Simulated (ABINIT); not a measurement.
**CoO: hubbard response calculation (part 3 of 3)**

The same run, continued: CoO (I4/mmm, 2 atoms in the cell); Kohn-Sham DFT of a periodic cell, PBEsol, DFT+U, JTH PAW PBE v2.0, spin-polarised (ABINIT 10.8.3); cutoff 707.5 eV, 8×8×8 k-mesh, fermi-dirac of 0.05 eV, collinear spins. The structure derives from an entry of the Crystallography Open Database.

Geometry of the input (Å; fractional positions):
```
-1.5080  1.5080  2.1072
1.5080  -1.5080  2.1072
1.5080  1.5080  -2.1072
Co 0.0000  0.0000  0.0000
O  0.5000  0.5000  0.0000
```

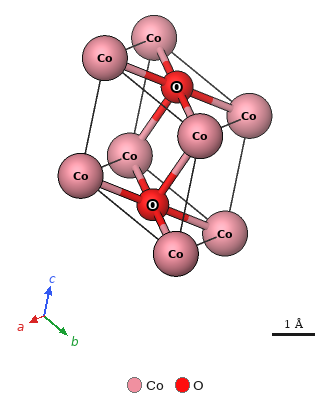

Fig. 1: The structure as given in the input (ball-and-stick view of the cell of the calculation, seen slightly off an axis). An atom can appear more than once, as a periodic image.

### What the program printed, continued
```
--- !EnergyTermsDC
iteration_state     : {dtset: 1, }
comment             : '"Double-counting" decomposition of free energy'
band_energy         : -1.44199360670974E+01
Ewald energy        : -1.06646217969566E+02
psp_core            :  3.50504042288144E+00
xc_dc               : -4.02484270955830E+01
PAW spherical_terms : -4.46473823914744E+00
internal            : -1.62274278948513E+02
'-kT*entropy'       : -1.24337926679656E-03
total_energy_dc     : -1.62275522327779E+02
total_energy_dc_eV  : -4.41574191632952E+03
...

--- !EnergyTermsWithPAWCore
iteration_state     : {dtset: 1, }
comment             : 'Components of total free energy, including PAW core contributions'
Total energy        : -1.46708859372165E+03
Total energy DC     : -1.46711075510046E+03
Total energy (eV)   : -3.99215143808330E+04
Total energy DC (eV): -3.99221174226715E+04
...

 Cartesian components of stress tensor (hartree/bohr^3)
  sigma(1 1)=  2.38959539E-04  sigma(3 2)=  1.08758618E-08
  sigma(2 2)=  2.38957089E-04  sigma(3 1)= -2.59841842E-08
  sigma(3 3)=  1.74885686E-04  sigma(2 1)=  7.79930146E-09

-Cartesian components of stress tensor (GPa)         [Pressure= -6.4020E+00 GPa]
- sigma(1 1)=  7.03043237E+00  sigma(3 2)=  3.19978903E-04
- sigma(2 2)=  7.03036027E+00  sigma(3 1)= -7.64481093E-04
- sigma(3 3)=  5.14531453E+00  sigma(2 1)=  2.29463371E-04

================================================================================
== DATASET  2 ==================================================================

--- !DatasetInfo
iteration_state: {dtset: 2, }
dimensions: {natom: 2, nkpt: 260, mband: 16, nsppol: 2, nspinor: 1, nspden: 2, mpw: 836, }
cutoff_energies: {ecut:  26.0, pawecutdg:  48.0, }
electrons: {nelect:   2.30000000E+01, charge:   0.00000000E+00, occopt:   3.00000000E+00, tsmear:   1.83746611E-03, }
meta: {optdriver: 0, ionmov: 0, optcell: 0, iscf: 17, paral_kgb: 0, }
...

 Real(R)+Recip(G) space primitive vectors, cartesian coordinates (Bohr,Bohr^-1):
 R(1)= -2.8497070  2.8497070  3.9821207  G(1)=  0.0000000  0.1754566  0.1255612
 R(2)=  2.8497070 -2.8497070  3.9821207  G(2)=  0.1754566  0.0000000  0.1255612
 R(3)=  2.8497070  2.8497070 -3.9821207  G(3)=  0.1754566  0.1754566  0.0000000
 Unit cell volume ucvol=  1.2935250E+02 bohr^3
 Angles (23,13,12)=  1.19604665E+02  1.19604665E+02  9.06861148E+01 degrees

 Coarse grid specifications (used for wave-functions):

 getcut: wavevector=  0.0000  0.0000  0.0000  ngfft=  27  27  27
         ecut(hartree)=     26.000   => boxcut(ratio)=   2.00236

 Fine grid specifications (used for densities):

 getcut: wavevector=  0.0000  0.0000  0.0000  ngfft=  36  36  36
         ecut(hartree)=     48.000   => boxcut(ratio)=   2.03752
--------------------------------------------------------------------------------

-inwffil : will read wavefunctions from disk file runi_DS2_WFK

 ******************************************
 DFT+U Method used: FLL
 ******************************************

================================================================================

--- !BeginCycle
iteration_state: {dtset: 2, }
solver: {iscf: 17, nstep: 120, nline: 4, wfoptalg: 10, }
tolerances: {tolvrs: 1.00E-09, }
...

     iter   Etot(hartree)      deltaE(h)  residm     nres2   difmagsph maxmagsph
 ETOT  1  -162.23124704901    -1.622E+02 1.461E-07 4.930E-03 2.718E+00 2.718E+00
 ETOT  2  -162.23124220683     4.842E-06 1.418E-07 2.437E-03 3.375E-03 2.715E+00
 ETOT  3  -162.23124003644     2.170E-06 3.473E-06 2.688E-04 1.462E-03 2.716E+00
 ETOT  4  -162.23124033818    -3.017E-07 3.846E-07 3.625E-04 2.590E-04 2.717E+00
 ETOT  5  -162.23124025662     8.155E-08 4.740E-06 1.720E-04 1.154E-04 2.716E+00
 ETOT  6  -162.23124021738     3.925E-08 2.752E-07 1.774E-04 4.633E-05 2.716E+00
 ETOT  7  -162.23124007854     1.388E-07 1.473E-06 2.045E-05 2.044E-04 2.716E+00
 ETOT  8  -162.23124010052    -2.198E-08 2.174E-07 5.665E-06 3.893E-05 2.716E+00
 ETOT  9  -162.23124009898     1.540E-09 3.516E-07 3.573E-06 1.623E-06 2.716E+00
 ETOT 10  -162.23124009674     2.241E-09 2.839E-07 3.798E-06 1.946E-05 2.716E+00
 ETOT 11  -162.23124009464     2.104E-09 1.227E-06 9.032E-08 3.346E-05 2.716E+00
 ETOT 12  -162.23124009487    -2.353E-10 1.376E-07 1.417E-07 6.124E-06 2.716E+00
 ETOT 13  -162.23124009494    -7.103E-11 7.614E-07 1.594E-07 2.327E-06 2.716E+00
 ETOT 14  -162.23124009488     6.182E-11 1.069E-07 8.237E-08 2.773E-06 2.716E+00
 ETOT 15  -162.23124009489    -1.012E-11 6.816E-07 1.612E-08 4.614E-06 2.716E+00
 ETOT 16  -162.23124009492    -3.311E-11 7.207E-08 2.398E-08 5.147E-07 2.716E+00
 ETOT 17  -162.23124009487     5.144E-11 4.395E-07 9.475E-09 3.080E-06 2.716E+00
 ETOT 18  -162.23124009487     2.842E-12 7.710E-08 1.699E-09 1.204E-06 2.716E+00
 ETOT 19  -162.23124009487    -9.948E-13 1.810E-07 8.828E-10 1.136E-06 2.716E+00

 At SCF step   19       nres2   =  8.83E-10 < tolvrs=  1.00E-09 =>converged.

 Cartesian components of stress tensor (hartree/bohr^3)
  sigma(1 1)=  2.30976949E-04  sigma(3 2)= -3.70177234E-09
  sigma(2 2)=  2.30939261E-04  sigma(3 1)=  9.18917998E-09
  sigma(3 3)=  1.65383704E-04  sigma(2 1)= -5.44802137E-09

--- !ResultsGS
iteration_state: {dtset: 2, }
comment   : Summary of ground state results
lattice_vectors:
- [ -2.8497070,   2.8497070,   3.9821207, ]
- [  2.8497070,  -2.8497070,   3.9821207, ]
- [  2.8497070,   2.8497070,  -3.9821207, ]
lattice_lengths: [   5.66559,    5.66559,    5.66559, ]
lattice_angles: [119.605, 119.605,  90.686, ] # degrees, (23, 13, 12)
lattice_volume:   1.2935250E+02
convergence: {deltae: -9.948E-13, res2:  8.828E-10, residm:  1.810E-07, diffor: null, }
etotal    :  -1.62231240E+02
entropy   :   0.00000000E+00
fermie    :   3.77606475E-01
cartesian_stress_tensor: # hartree/bohr^3
- [  2.30976949E-04,  -5.44802137E-09,   9.18917998E-09, ]
- [ -5.44802137E-09,   2.30939261E-04,  -3.70177234E-09, ]
- [  9.18917998E-09,  -3.70177234E-09,   1.65383704E-04, ]
pressure_GPa:  -6.1519E+00
xred      :
- [  0.0000E+00,   0.0000E+00,   0.0000E+00, Co]
- [  5.0000E-01,   5.0000E-01,  -1.1798E-17,  O]
cartesian_forces: # hartree/bohr
- [  1.58740175E-06,  -4.27709394E-10,  -3.23963074E-09, ]
- [ -1.58740175E-06,   4.27709394E-10,   3.23963074E-09, ]
force_length_stats: {min:   1.58740512E-06, max:   1.58740512E-06, mean:   1.58740512E-06, }
...

 Integrated electronic and magnetization densities in atomic spheres:
 ------------------------------------------------------------------------------------------------------------
 Radius=ratsph(iatom), smearing ratsm=  0.0000. Diff(up-dn)=approximate z local magnetic moment.
    Atom    Radius    up_density   dn_density  Total(up+dn)  Diff(up-dn)
    1 Co   2.10903     8.979016     6.262759     15.241775     2.716257
    2  O   1.41465     2.372674     2.130153      4.502827     0.242521
 ------------------------------------------------------------------------------------------------------------
  Sum:                11.351690     8.392912     19.744602     2.958778
 Total magnetization (from the atomic spheres):                2.958778
 Total magnetization (exact up - dn):                          2.999848

 ---------- DFT+U DATA ---------------------------------------------------

 ====== For Atom     1, occupations for correlated orbitals. lpawu =   2

 Atom   1. Occ. for lpawu and for spin  1 =   4.21033
 Atom   1. Occ. for lpawu and for spin  2 =   1.80724
 => On atom   1,  local Mag. for lpawu is       -2.403086

 == Occupation matrix for correlated orbitals:

 Occupation matrix for spin  1
     0.85440    0.00000    0.00000   -0.00000    0.00000
     0.00000    0.83375   -0.00000    0.00000    0.00000
     0.00000   -0.00000    0.85482    0.00000    0.00000
    -0.00000    0.00000    0.00000    0.83375   -0.00000
     0.00000    0.00000    0.00000   -0.00000    0.83360

 Occupation matrix for spin  2
     0.08752   -0.00000   -0.00000    0.00000   -0.00000
    -0.00000    0.54709    0.00000   -0.00000    0.00000
    -0.00000    0.00000    0.09017   -0.00000    0.00000
     0.00000   -0.00000   -0.00000    0.54710    0.00000
    -0.00000    0.00000    0.00000    0.00000    0.53537

 ---------- calculate U, (J) start ----------

 All pawujat  ok and equal to   1
 macro_uj=1 and nspden=2: standard determination of Hubbard U-parameter

*********************************************************************
************************  Linear Response U  ************************

 Info printed for perturbed atom:    1

  Perturbations           Occupations
 --------------- -----------------------------
    alpha [eV]     Unscreened      Screened
 --------------- -----------------------------
   0.0000000000   6.0248983380   6.0248983380
   0.1000000000   6.0199114763   6.0175728525

                    Scalar response functions:
                    Chi0 [eV^-1]:     -0.11082
                    Chi [eV^-1]:      -0.07325

 The scalar U from the two-point regression scheme is   4.62726 eV.
*********************************************************************
*********************************************************************
Note: For more reliable linear regressions of the response
matrices, it is advised that you have more than two points.
See the LRUJ protocol for more information.

 URES      ii    nat       r_max    U(J)[eV]   U_ASA[eV]   U_inf[eV]
 URES       1      1     0.00000     1.15682     0.76607     0.61535
 URES       2      8     7.01700     4.05599     2.68596     2.15753
 URES       3     27     9.72780     4.45610     2.95092     2.37036
 URES       4     64    14.26960     4.55498     3.01640     2.42296
 URES       5    125    17.70740     4.59025     3.03975     2.44172
 URES       6    216    22.20620     4.60584     3.05008     2.45001

 ---------- calculate U, (J) end --------------

================================================================================

 ----iterations are completed or convergence reached----

 Mean square residual over all n,k,spin=   22.134E-12; max=  18.096E-08
 reduced coordinates (array xred) for    2 atoms
       0.000000000000      0.000000000000      0.000000000000
       0.500000000000      0.500000000000     -0.000000000000
 rms dE/dt=  4.5284E-06; max dE/dt=  4.5496E-06; dE/dt below (all hartree)
    1       0.000004549594     -0.000004498524     -0.000004549137
    2      -0.000004525905      0.000004525373      0.000004521486

 cartesian coordinates (angstrom) at end:
    1      0.00000000000000     0.00000000000000     0.00000000000000
    2     -0.00000000000000     0.00000000000000     2.10724753624660

 cartesian forces (hartree/bohr) at end:
    1      0.00000158740175    -0.00000000042771    -0.00000000323963
    2     -0.00000158740175     0.00000000042771     0.00000000323963
 frms,max,avg= 9.1648877E-07 1.5874018E-06   7.040E-11  3.476E-10 -3.173E-09 h/b

 cartesian forces (eV/Angstrom) at end:
    1      0.00008162748008    -0.00000002199370    -0.00000016658851
    2     -0.00008162748008     0.00000002199370     0.00000016658851
 frms,max,avg= 4.7127747E-05 8.1627480E-05   3.620E-09  1.787E-08 -1.632E-07 e/A
 length scales=  1.000000000000  1.000000000000  1.000000000000 bohr
              =  0.529177210544  0.529177210544  0.529177210544 angstroms
 Fermi (or HOMO) energy (hartree) =   0.37761   Average Vxc (hartree)=  -0.45176
 Magnetization (Bohr magneton)=  2.99985785E+00
 Total spin up =  1.29999289E+01   Total spin down =  1.00000711E+01
 Eigenvalues (hartree) for nkpt= 260  k points, SPIN UP:
 kpt#   1, nband= 16, wtk=  0.00195, kpt=  0.0000  0.0000  0.0000 (reduced coord)
  -3.18004   -1.83477   -1.83477   -1.83333   -0.35611    0.20850    0.21024    0.22171
   0.22171    0.22201    0.27141    0.27233    0.27233    0.41622    0.99074    1.03564
      occupation numbers for kpt#   1
   1.00000    1.00000    1.00000    1.00000    1.00000    1.00000    1.00000    1.00000
   1.00000    1.00000    1.00000    1.00000    1.00000    0.00000    0.00000    0.00000
 prteigrs : prtvol=0 or 1, do not print more k-points.

 Eigenvalues (hartree) for nkpt= 260  k points, SPIN DOWN:
 kpt#   1, nband= 16, wtk=  0.00195, kpt=  0.0000  0.0000  0.0000 (reduced coord)
  -3.06219   -1.71936   -1.71936   -1.71839   -0.34009    0.28906    0.29064    0.29064
   0.33387    0.33387    0.33688    0.42810    0.42839    0.43689    0.98553    1.05857
      occupation numbers for kpt#   1
   1.00000    1.00000    1.00000    1.00000    1.00000    1.00000    1.00000    1.00000
   1.00000    1.00000    1.00000    0.00000    0.00000    0.00000    0.00000    0.00000
 prteigrs : prtvol=0 or 1, do not print more k-points.

--- !EnergyTerms
iteration_state     : {dtset: 2, }
comment             : Components of total free energy in Hartree
kinetic             :  1.91967190569066E+01
hartree             :  4.20320440638161E+01
xc                  : -5.94672747481158E+00
Ewald energy        : -1.06646217969566E+02
psp_core            :  3.50504042288144E+00
local_psp           : -1.41432738132761E+02
PAW spherical_terms :  2.70397570418508E+01
internal            : -1.62252122991684E+02
'-kT*entropy'       : -1.23763723177366E-03
total_energy        : -1.62253360628915E+02
total_energy_eV     : -4.41513886578186E+03
...

--- !EnergyTermsDC
iteration_state     : {dtset: 2, }
comment             : '"Double-counting" decomposition of free energy'
band_energy         : -1.44105497727719E+01
Ewald energy        : -1.06646217969566E+02
psp_core            :  3.50504042288144E+00
xc_dc               : -4.02058619633978E+01
PAW spherical_terms : -4.47241317478409E+00
internal            : -1.62230002457639E+02
'-kT*entropy'       : -1.23763723177366E-03
total_energy_dc     : -1.62231240094870E+02
total_energy_dc_eV  : -4.41453693538600E+03
...

--- !EnergyTermsWithPAWCore
iteration_state     : {dtset: 2, }
comment             : 'Components of total free energy, including PAW core contributions'
Total energy        : -1.46708859340160E+03
Total energy DC     : -1.46706647286755E+03
Total energy (eV)   : -3.99215143721239E+04
Total energy DC (eV): -3.99209124417280E+04
...

 Cartesian components of stress tensor (hartree/bohr^3)
  sigma(1 1)=  2.30976949E-04  sigma(3 2)= -3.70177234E-09
  sigma(2 2)=  2.30939261E-04  sigma(3 1)=  9.18917998E-09
  sigma(3 3)=  1.65383704E-04  sigma(2 1)= -5.44802137E-09

-Cartesian components of stress tensor (GPa)         [Pressure= -6.1519E+00 GPa]
- sigma(1 1)=  6.79557645E+00  sigma(3 2)= -1.08909902E-04
- sigma(2 2)=  6.79446763E+00  sigma(3 1)=  2.70355009E-04
- sigma(3 3)=  4.86575657E+00  sigma(2 1)= -1.60286323E-04

== END DATASET(S) ==============================================================
================================================================================

 -outvars: echo values of variables after computation  --------
            acell      1.0000000000E+00  1.0000000000E+00  1.0000000000E+00 Bohr
           etotal1    -1.6227552233E+02
           etotal2    -1.6223124009E+02
            fcart1     1.5808484788E-06 -1.7815714714E-08 -1.5437204253E-09
                      -1.5808484788E-06  1.7815714714E-08  1.5437204253E-09
            fcart2     1.5874017523E-06 -4.2770939418E-10 -3.2396307352E-09
                      -1.5874017523E-06  4.2770939418E-10  3.2396307352E-09
            rprim     -2.8497069959E+00  2.8497069959E+00  3.9821207230E+00
                       2.8497069959E+00 -2.8497069959E+00  3.9821207230E+00
                       2.8497069959E+00  2.8497069959E+00 -3.9821207230E+00
           strten1     2.3895953930E-04  2.3895708852E-04  1.7488568629E-04
                       1.0875861845E-08 -2.5984184221E-08  7.7993014644E-09
           strten2     2.3097694887E-04  2.3093926085E-04  1.6538370435E-04
                      -3.7017723406E-09  9.1891799769E-09 -5.4480213737E-09
           xangst      0.0000000000E+00  0.0000000000E+00  0.0000000000E+00
                      -6.7712062635E-17  3.2129312060E-17  2.1072475362E+00
             xred      0.0000000000E+00  0.0000000000E+00  0.0000000000E+00
                       5.0000000000E-01  5.0000000000E-01 -1.1797994231E-17
 Calculation completed.
```

### File lruj.log
```
.Version 10.8.3 of LRUJ
--------------------------------------------------------|---------------------------------------
 Linear:        -0.1118740    -0.0734689     4.6725776  |    0.0000609    0.0000124    0.0053777
*************************************************************************************************
*************************************************************************************************
```

### Summary

```json
{"quantity": "outcome", "value": "converged"}
{"quantity": "space group (tolerance 0.01 Å)", "value": "I4/mmm (139)"}
{"quantity": "electrons treated", "value": "23"}
{"quantity": "free energy", "value": "−4415.1391 eV"}
{"quantity": "gap on the k-point mesh", "value": "none (metallic)"}
{"quantity": "net moment of the cell", "value": "3.00 μB"}
{"quantity": "pressure", "value": "−6.28 GPa"}
{"quantity": "largest force (length of the vector)", "value": "under 0.001 eV/Å"}
{"quantity": "wall time", "value": "39 min"}
{"quantity": "peak memory", "value": "0.28 GiB"}
```

Settings noted for this run: k set to [8, 8, 8] (from [6, 6, 6]). Points of doubt noted for this run: cell small for linear response; libxc opposed gradients. The cell is under a tension of 6.3 GPa at this level, so it is not at its volume of zero pressure.

Hardware: one thread of Arm Neoverse V1. The host was shared with other jobs.
